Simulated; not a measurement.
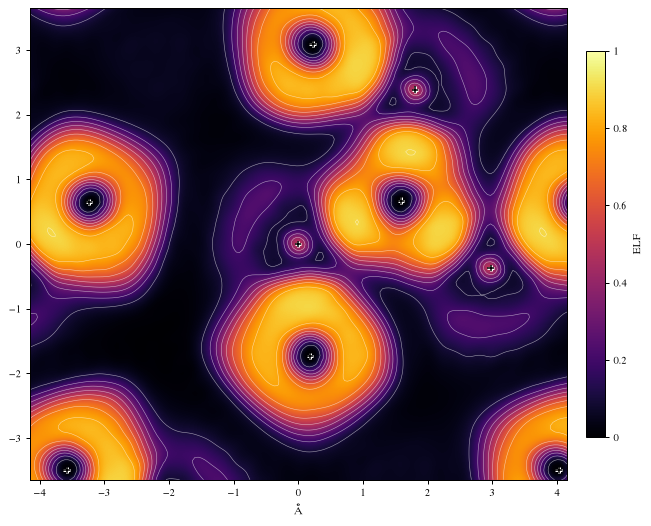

The electron localisation function on a plane through atoms (crosses mark nuclei in the plane).

Level of theory: DFT, PBE, plane-wave PAW, default files, scalar-relativistic.

Candidates:
A. Ba3W2O9, a = 7.47 Å, b = 7.47 Å, c = 7.47 Å, α = 85.33°, β = 85.33°, γ = 85.33°. Space group R-3c; computed pressure about 3 GPa in this cell.
B. Li3In2P3O12, a = 9.17 Å, b = 9.17 Å, c = 9.17 Å, α = 55.29°, β = 55.29°, γ = 55.29°. Space group R-3; a cell that goes back to a database of computed crystals (as listed there, or changed since), not necessarily the ambient phase; not relaxed (largest force 0.8 eV/Å); computed pressure about 7 GPa in this cell; the program warned that the cutoff is below the recommended one.
C. Si3N4, a = 7.60 Å, b = 7.60 Å, c = 2.91 Å, α = 90.00°, β = 90.00°, γ = 120.00°. Space group P6₃/m; a cell that goes back to a database of computed crystals (as listed there, or changed since), not necessarily the ambient phase; computed pressure about 6 GPa in this cell.

Which system is this?

Answer. Candidate C: Si3N4 on the (001) plane of the conventional cell, which holds Si and N. Si–N (1.73 Å): the ELF peaks at about 0.90 between the atoms; a shared but strongly polarised pair.

Run times: 3 timed runs behind this (inputs of 14 to 40 atoms) took 17 s to 3.9 min of wall time each, on one thread of Arm Neoverse V1 or Arm Neoverse V2. Launch command of the longest: `dft run input.yaml --threads 1 --pin off --max-ram 3072MiB --backend cpu --events-out ev --progress --plain --runs-dir out`. The hosts were shared, so the times are rough. The program was a development build.
